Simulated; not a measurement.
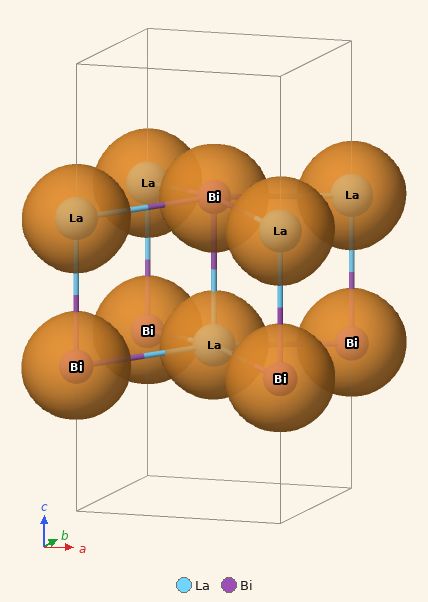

*LaBi (slab). Isosurface of the valence pseudo-density at 0.4 e/Å³ (orange), seen slightly off an axis. Sticks mark near contacts.*

Theory: DFT PBE, scalar-relativistic, plane waves, PAW.

Core electrons are frozen (PAW), and the valence fields are smoothed inside the atomic spheres.

**Which contacts does the surface bridge?**

At this value the density breaks into separate islands; it holds about 70 % of the electrons treated as valence (semicore included). It bridges none of the near contacts. It is pinched off along the shortest La–Bi (3.28 Å) and La–Bi (3.34 Å) contacts. On the grid the lowest density along these lines, outside the cores, is 0.21 e/Å³ (La–Bi, 3.28 Å) and 0.19 e/Å³ (La–Bi, 3.34 Å).

**Does the calculation make it a metal, or give it a gap?**

It has no gap at the Fermi level in this calculation.

Time and hardware: the PBE relaxation behind this (4 atoms in its input) needed 81 s (wall time) on one thread of Arm Neoverse V2, with a peak memory of 0.56 GiB. The host was shared with other jobs. The program was a development build.
